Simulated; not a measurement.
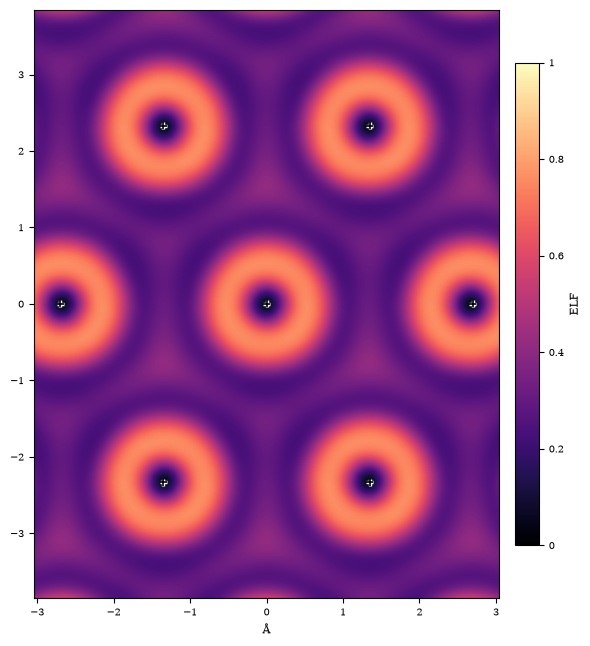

The ELF on a plane through atoms (crosses mark nuclei in the plane).

Theory: Kohn-Sham DFT of a periodic cell, PBE, built-in PAW.

Candidates:
A. SiO2, a = 5.25 Å, b = 9.55 Å, c = 8.88 Å, α = 90.00°, β = 90.00°, γ = 90.00°. Space group Imma; a cell that goes back to a database of computed crystals (as listed there, or changed since), not necessarily the ambient phase; not relaxed (largest force 0.3 eV/Å); computed pressure about 3 GPa in this cell.
B. SrVO3, a = 3.84 Å, b = 3.84 Å, c = 3.80 Å, α = 90.00°, β = 90.00°, γ = 90.00°. Space group P4/mmm; computed pressure about 5 GPa in this cell; spin-polarised.
C. Tc, a = 2.69 Å, b = 2.69 Å, c = 8.67 Å, α = 90.00°, β = 90.00°, γ = 120.00°. Space group P6₃/mmc; a cell that goes back to a database of computed crystals (as listed there, or changed since), not necessarily the ambient phase; computed pressure about 20 GPa in this cell.

Which candidate gave the map?

Candidate C: Tc on the (001) plane of the conventional cell, which holds Tc. Tc–Tc (2.69 Å): the ELF is about 0.30 at the midpoint.

Wall time of the runs: PBE single point (2 runs, 5 to 12 atoms), 6.7 to 8.8 s each on 2 to 4 threads; PBE cell relaxation (4 atoms), 12 s on 2 threads. They ran on Arm Neoverse V1 or Arm Neoverse V2. This isn't a like-for-like benchmark. The hosts were shared, so the times are rough. The program was a development build.
